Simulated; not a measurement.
Input

```
crystal:
  lattice:
    - [3.4039187095, 0.0, 0.0]
    - [-1.7019593548, 2.9478800748, 0.0]
    - [0.0, 0.0, 5.6970257845]
  atoms:
    - { symbol: Ti, position: [0.0, 0.0, 0.0] }
    - { symbol: S, position: [0.3333333333, 0.6666666667, 0.2464773751] }
    - { symbol: S, position: [0.6666666667, 0.3333333333, 0.7535226249] }
basis:
  ecutwfc: 500
kpoints:
  mp_grid: { grid: [12, 12, 6] }
hamiltonian:
  xc: r2scan
  dispersion: d3bj
scf:
  occupations: { method: gaussian, width: 0.01 }
output:
  forces: true
  stress: true
  eigenvalues: true
  write_density: true
  write_potential: true
  elf: true
  volumetric_format: npy
relax:
  adjacent_minimum: "off"
  f_tol: 0.001
  max_steps: 60
  cell: { stress_tol: 0.01 }
```

Launched as:

```sh
dft run input.yaml --threads 2 --pin off --max-ram 5120MiB --backend cpu --events-out ev --progress --plain --runs-dir out
```

Below, planes, directions and counts refer to the conventional cell (a = 3.40 Å, b = 3.40 Å, c = 5.70 Å, α = 90.00°, β = 90.00°, γ = 120.00°).

The fields are those of the relaxed geometry.

Space group P-3m1; computed without spin polarisation.

Level of theory: DFT r2SCAN+D3(BJ), scalar-relativistic, plane waves, PAW.

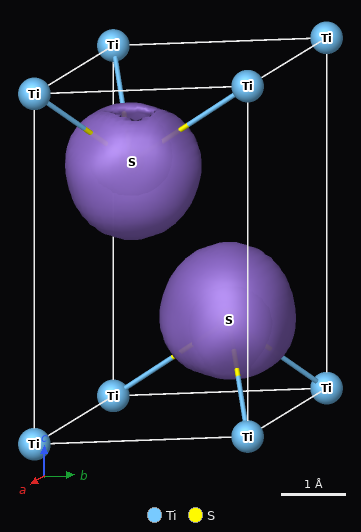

TiS2. Isosurface of the ELF at 0.8 (purple), seen slightly off an axis. Core shells and regions of very low density are left out. Sticks mark near contacts.

Identify the bonds, lone pairs and shells in this picture.

Answer. The ELF exceeds this value in two regions wrapped around S (the valence shell of each), counted in one cell of 3 atoms. Regions shared between cells count once.

Values along the shortest contacts:
Ti–S (2.42 Å): the ELF peaks at about 0.85 in the valence shell of S, 0.8 Å from its nucleus, and is about 0.50 at the midpoint.

Cost: a run of the r2SCAN+D3(BJ) cell relaxation behind this (3 atoms in its input) took 16 s of wall time on 2 threads of Intel Xeon Platinum 8375C (Ice Lake), with a peak memory of 0.61 GiB. The host was shared with other jobs. The program was a development build.
